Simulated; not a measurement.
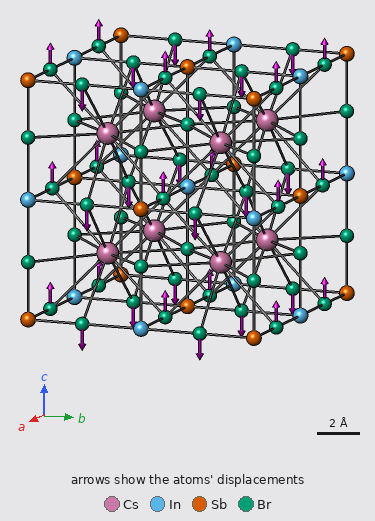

One vibrational mode of crystalline Cs₂InSbBr₆ at the zone centre. The purple arrows are the displacements of the atoms (eigenvector over the root of the mass), of arbitrary overall length and sign. The picture is a ball-and-stick view of the conventional cell (4 times the calculation's cell), seen slightly off an axis. Lengths and directions refer to the drawn axes.

Level of theory: DFT PBE, scalar-relativistic, plane waves, PAW. Settings: plane-wave cutoff 420 eV; k-point mesh 6 × 6 × 6; occupations gaussian; smearing width 0.05 eV; no spin polarisation.

Frequencies are those without the non-analytic (LO–TO) term.

Describe the mode and give its frequency.

This is the T₂u mode (triply degenerate; one member of the set is drawn) at 4.4 meV, optical level 4 of 10, counted from below (1 lower level is imaginary, so the structure is unstable), silent by symmetry (neither infrared- nor Raman-active). The Cs and In and Sb atoms stay at rest; atoms of one kind move against one another, with no net shift of their sublattice.

The PBE phonon run behind this took 3.2 min (wall time) on 2 threads of Arm Neoverse V2, with a peak memory of 1.5 GiB. Launch command: `dft run input.yaml --threads 2 --pin off --max-ram 5120MiB --backend cpu --events-out ev --progress --plain --runs-dir out`. The host was shared with other jobs. The program was a development build.
